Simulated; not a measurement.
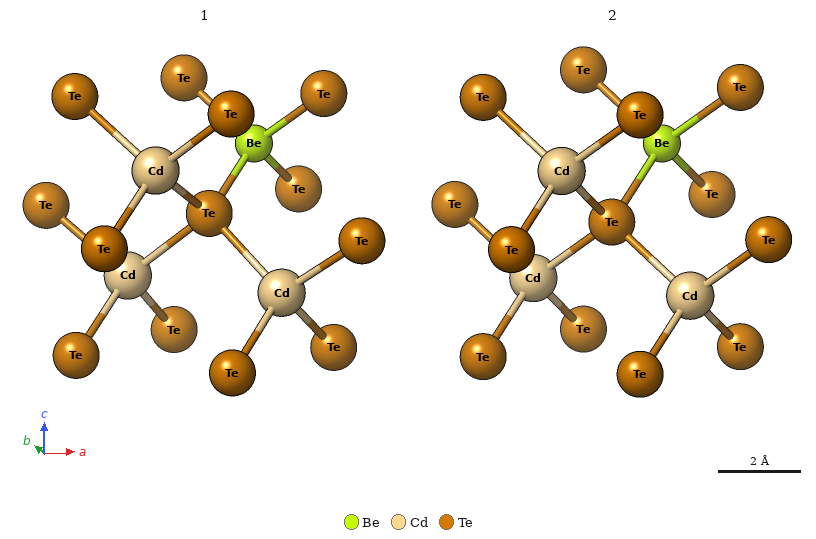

Two geometries of a defect cell of composition BeCd$_{15}$Te$_{16}$, drawn at one scale. One is the start of a relaxation, the other its converged end. Style: ball-and-stick. Shown: the atoms within 5.0 Å of the atom that moves most (axes of the conventional cell (2 times the calculation's cell) (origin shifted)), slightly off an axis. Lengths and directions refer to the drawn axes.

Theory: DFT PBEsol, scalar-relativistic, plane waves, PAW. Set-up: plane-wave cutoff 420 eV; k-point mesh 2 × 2 × 2; occupations gaussian; smearing width 0.02 eV; mesh shifted by (0.5, 0.5, 0.5); no spin polarisation; atoms relaxed in a fixed cell; force threshold 0.03 eV/Å; at most 40 steps.

Which geometry has the lower energy?

Structure 1 is the relaxed one. Over 3 accepted moves (4 points after the start) the energy falls by 0.834 eV per cell of the calculation. Largest force component: 0.68 eV/Å at the start, 0.012 eV/Å at the end. 1 step only repeated the SCF at the same geometry. The largest moves, 0.31 Å, are those of Te atoms. Largest moves by element: Te 0.31 Å, Cd 0.09 Å. Be stays in place. The cell doesn't change. Near-neighbour distances that change, for instance: Be–Te 2.811 → 2.504 Å, Cd–Te 2.811 → 2.851 Å, Cd–Te 2.811 → 2.823 Å. Bond angles that change, for instance: Te–Cd–Te 109.5° → 115.1°, Cd–Te–Cd 109.5° → 104.2°, Be–Te–Cd 109.5° → 114.3°.

Cost: the PBEsol relaxation behind this (32 atoms in its input) needed 1.7 min of wall time on 8 threads of Arm Neoverse V2, with a peak memory of 3.6 GiB. Command: `dft run input.yaml --threads 8 --pin off --max-ram 16384MiB --backend cpu --events-out ev --progress --plain --runs-dir out`. The host was shared with other jobs. The program was a development build.
